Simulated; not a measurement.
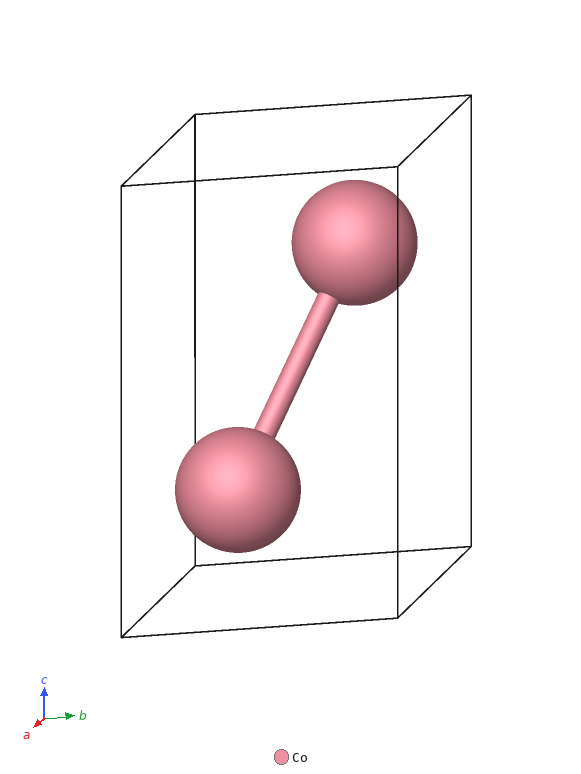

We look at a ball-and-stick model of the crystal slightly off an axis. The unit cell is outlined; an atom on or near a face, edge or corner is repeated at each equivalent position. Cell: a = 2.50 Å, b = 2.49 Å, c = 4.06 Å, α = 90.00°, β = 90.00°, γ = 120.12°.

Its origin is a structure listed in the Materials Project. The cell was then strained or its atoms displaced on purpose. It was run through an electronic-structure code as a DFT input.

Q: What can be read from this drawing?

A: The element is cobalt. Strictly the space group is C2/m (No. 12, within 0.01 Å). It is a distorted form of a primitive hexagonal structure, space group P6_3/mmc (No. 194) within 0.25 Å: hexagonal close-packed (Mg type). The cell holds two atoms. Each Co has twelve Co in an anticuboctahedral arrangement at about 2.4 to 2.6 Å. The bonds build a three-dimensional framework.

All computed values are from the program, DFT PBEsol, scalar-relativistic, plane waves, PAW. Settings: 420 eV cutoff, a 24×24×12 k-point grid, Gaussian smearing of 0.15 eV, collinear spins.

Q: Which atoms carry magnetic moments in this run, and how do they order?

A: The state reached is ferromagnetic. Sizes: Co 1.7 μB; net moment 3.2 μB in the run's cell of 2 atoms.

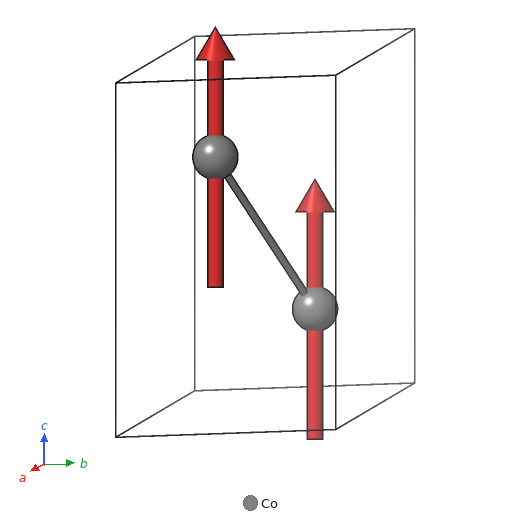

Site moments above 0.25 μB as arrows, small induced ones on non-metal atoms left out (red along the largest or up, blue against, purple across). The run's cell of 2 atoms is drawn in a reduced setting, so axes and origin can differ from the first picture.

Q: Does it come out as a metal, or with a gap?

A: No gap: in this calculation bands cross the Fermi level.

Q: Has the structure come to rest?

A: No. The largest force is 0.44 eV/Å, on Co. The pressure is -10.5 GPa, so the cell would contract.

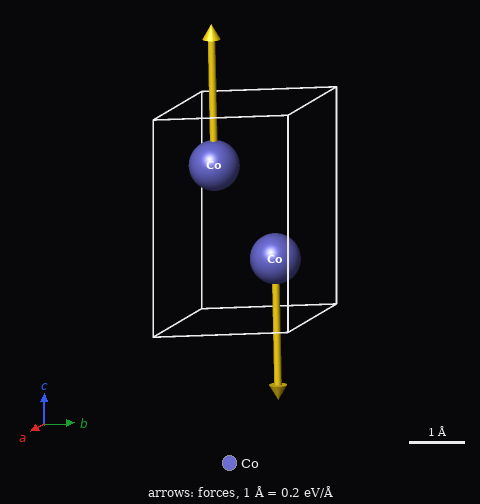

The forces as arrows. The run's cell of 2 atoms is drawn in a reduced setting, so axes and origin can differ from the first picture.

Timing: the PBEsol single point behind this (2 atoms in its input) took 2.6 min on one thread of Intel Xeon at 2.7 GHz, with a peak memory of 1.5 GiB. Command: `dft run input.yaml --threads 1 --pin off --max-ram 2560MiB --backend cpu --events-out ev --progress --plain --runs-dir out`. The host was shared, so the time is rough. The program was a development build.
